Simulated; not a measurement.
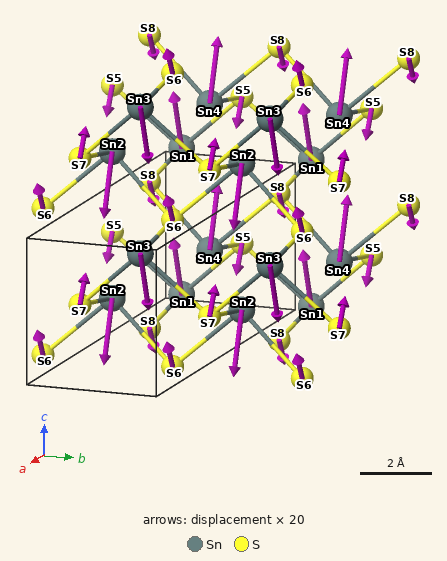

A relaxation of crystalline SnS (set up in Pnma). The starting structure is drawn; purple arrows show the displacements (the part carried along by the change of the cell is left out), 20 times their true length.

Style: ball-and-stick. Shown: the cell of the calculation, reduced to other axes, repeated 1 × 2 × 2 with one cell outlined, slightly off an axis. Lengths and directions refer to the drawn axes.

The start goes back to a measured structure.

Computed with an electronic-structure code, DFT, PAW plane waves, r2SCAN.

Input
```yaml
crystal:
  lattice:
    - [3.95917239, 0.0, 0.0]
    - [0.0, 4.30734081, 0.0]
    - [0.0, 0.0, 11.12149429]
  atoms:
    - { symbol: Sn, position: [0.25, 0.115, 0.118] }
    - { symbol: Sn, position: [0.25, 0.385, 0.618] }
    - { symbol: Sn, position: [0.75, 0.885, 0.882] }
    - { symbol: Sn, position: [0.75, 0.615, 0.382] }
    - { symbol: S, position: [0.75, 0.522, 0.15] }
    - { symbol: S, position: [0.75, 0.978, 0.65] }
    - { symbol: S, position: [0.25, 0.478, 0.85] }
    - { symbol: S, position: [0.25, 0.022, 0.35] }
  symmetry: { tolerance: 0.0003 }
kpoints:
  mp_grid: { grid: [7, 6, 3], shift: [0, 0, 0] }
magnetization:
  spin_polarized: false
scf:
  occupations: { method: gaussian, width: 0.2956 }
  lower_state_search: "off"
hamiltonian:
  pseudopotentials: { kind: paw }
  xc: r2scan
basis:
  ecutwfc: 500
  fft_grid_basis: typed
relax:
  max_steps: 80
  cell: { p_target: 0.0 }
  f_tol: 0.03
output:
  forces: true
  stress: true
  eigenvalues: true
  bader: true
  populations: true
  elf: true
  write_potential: true
  volumetric_format: npy
  dos:
    e_range: [-12, 8]
    de: 0.05
    projected: { site_lists: { S: [S], Sn: [Sn] } }
checkpoint:
  read: saved_state
```

Command:
```bash
dft run input.yaml --threads 2 --pin off --max-ram 3584MiB --backend cpu --events-out ev --progress --plain --runs-dir out
```

> Which element moves most?

Tin: up to 0.097 Å, against 0.048 Å for sulfur.

> What did the optimiser do to the structure, and how much energy did it gain?

The largest moves relative to the cell, 0.097 Å, are those of Sn1, Sn2, Sn3 and Sn4. Sn3 goes in a general direction near −c. By element the largest moves are Sn 0.097 Å, S 0.048 Å. The drawn cell changes as follows: a 11.121 → 11.351 Å (+2.1 %), b 3.959 → 3.956 Å (−0.1 %), c 4.307 → 4.549 Å (+5.6 %); the volume changes by +7.7 %. Among the contacts that change: Sn1–S5 2.668 → 2.643 Å, Sn1–S8 2.611 → 2.636 Å. Among the angles between lasting bonds that change: S5–Sn4–S8 88.2° → 90.4°, Sn1–S8–Sn4 103.5° → 105.5°. The space group stays Pnma (No. 62). After 6 accepted moves (7 points after the start) the energy has fallen by 13.4 meV per atom. Largest force component: 0.14 eV/Å at the start, 0.0093 eV/Å at the end. The pressure goes from 1.90 to −0.01 GPa. At 1 point the geometry stayed and the basis and grid were re-selected for the new cell (energy shift of 0.2 meV per atom at most each time). The run took of the order of 7 core-minutes on a shared host.
